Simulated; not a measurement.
System: AlNi, space group P4/mmm (No. 123).

The given structure:
```yaml
crystal:
  lattice:
    - [-2.02133, -2.02135, 0.00000]
    - [0.00000, 0.00000, -2.86941]
    - [6.06398, -6.06405, 0.00000]
  atoms:
    - { symbol: Al, position: [0.00000, 0.00000, 0.08333] }
    - { symbol: Al, position: [0.00000, 0.00000, 0.41667] }
    - { symbol: Al, position: [0.00000, 0.00000, 0.75000] }
    - { symbol: Ni, position: [0.50000, 0.50000, 0.91667] }
    - { symbol: Ni, position: [0.50000, 0.50000, 0.25000] }
    - { symbol: Ni, position: [0.50000, 0.50000, 0.58333] }
```

Calculation: rigid slide of a crystal across a plane by tilting cell vector c, one fault a cell, unrelaxed, by plane-wave density functional theory with PAW datasets, free energies less that of the undisturbed cell; scalar-relativistic. Level: PBEsol, no spin polarisation.

| setting | value |
| --- | --- |
| wave cutoff | 420 eV |
| k mesh | 20×20×7 |
| occupations | Gaussian |
| smearing width | 0.15 eV |
| k shift | (0, 0, 0) (mesh steps) |
| start | relaxed |
| height of the cut | 0 (fraction of cell vector c) |
| slip vector | (1, -1) (multiples of cell vectors a and b) |

Predict the fault energy and shear traction against slip. The slip takes the values 0.0000, 0.1667, 0.3333, 0.5000.

The highest fault energy among the points, a lower bound to the barrier to rigid slip along this vector, is 20300 mJ/m² at slip 0.5, half-way along the vector; no local minimum, hence no metastable fault, shows among the points. The shear traction goes from 0 GPa at slip 0.0000 to 0 GPa at 0.5000, not monotonically, with a high of 190 GPa at 0.3333.

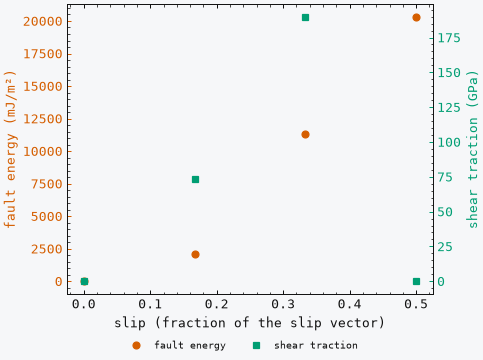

Keep in mind: atoms far too close at some points of the scan; no spin polarisation, a magnetic state may lie lower.

Run times: 4 of the runs behind this (PBEsol single point; inputs of 6 atoms) needed 38 s to 2.5 min of wall time each, on 2 threads of Intel Xeon Platinum 8488C (Sapphire Rapids). Launch command: `dft run input.yaml --threads 2 --pin off --max-ram 5120MiB --backend cpu --events-out ev --progress --plain --runs-dir out`. The hosts were shared, and the program was a development build.
